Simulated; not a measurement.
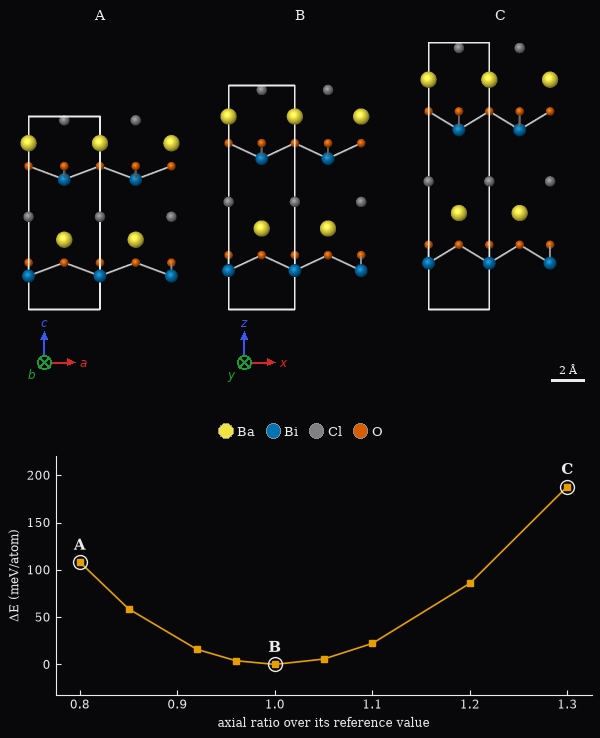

A scan of crystalline BaBiClO$_{2}$ (I4mm): the ratio of the cell's length along z to its lengths across, counted as 1 for the reference, is changed at fixed volume (a c/a path), with the atoms kept at their fractional coordinates. x, y and z are the Cartesian axes of the input. The lettered frames are marked on the plot. A ball-and-stick model of the conventional cell (2 times the calculation's cell), repeated 2 × 2 × 1 with one cell outlined, seen along the b axis. Lengths and directions refer to the drawn axes.

Theory: DFT PBE, scalar-relativistic, plane waves, PAW. Set-up: plane-wave cutoff 420 eV; k-point mesh 10 × 10 × 10; occupations gaussian; smearing width 0.05 eV; no spin polarisation. Energies (free energies at the smearing named) are counted from the relaxed crystal.

What does the scan show?

Answer. Of the computed points the lowest is at the relative ratio 1.00, 0.0 meV/atom. At the ends of the scan the energy is 108.1 meV/atom (0.80) and 188.1 meV/atom (1.30). The distortion keeps the space group I4mm. At the relative ratio 1.30 the cell of the drawing goes a 4.080 → 3.738 Å, b 4.080 → 3.738 Å, c 13.779 → 16.412 Å.

Cost: 9 of the runs behind this (PBE single point; inputs of 5 atoms) took 32 to 45 s of wall time each (median 33 s), on one thread of Arm Neoverse V1. Launch command: `dft run input.yaml --threads 1 --pin off --max-ram 2560MiB --backend cpu --events-out ev --progress --plain --runs-dir out`. The hosts were shared with other jobs. The program was a development build.
